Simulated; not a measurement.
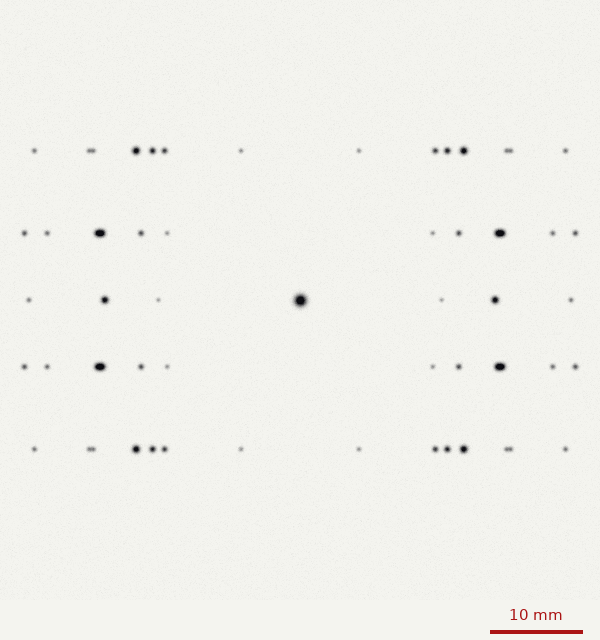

Simulated X-ray rotation photograph: Fe Kα radiation (λ = 1.9373 Å), cylindrical film of radius 28.65 mm unrolled, rotation axis vertical and normal to the beam, kinematic intensities without Lorentz or polarisation factors, the film spanning ±63° about the beam; spots down to d = 1.86 Å.

> Measure the layer lines and find the identity period along the axis.

The first layer line lies 7.3 mm from the equator, so tan ν = 0.256, sin ν = 0.248 and the period is λ/sin ν = 7.81 Å. Further lines follow at 16.4 mm.

The crystal is Lu2Pd2Pb, space group P4/mbm (No. 127), a = 7.81 Å, c = 3.61 Å. Structure: the end point of a relaxation (final pressure about -2.9 GPa) with DFT, PAW plane waves, r2scan.

> About which axis was it rotated?

About [100] (or an equivalent direction), whose length in the conventional cell is 7.807 Å.

The run behind this (10 atoms in its input) took 13 min of wall time on 2 threads (processor not recorded). The command was `dft run input.yaml --threads 2 --pin off --max-ram 2560MiB --backend cpu --events-out ev --progress --plain --runs-dir out`. The program was a development build.
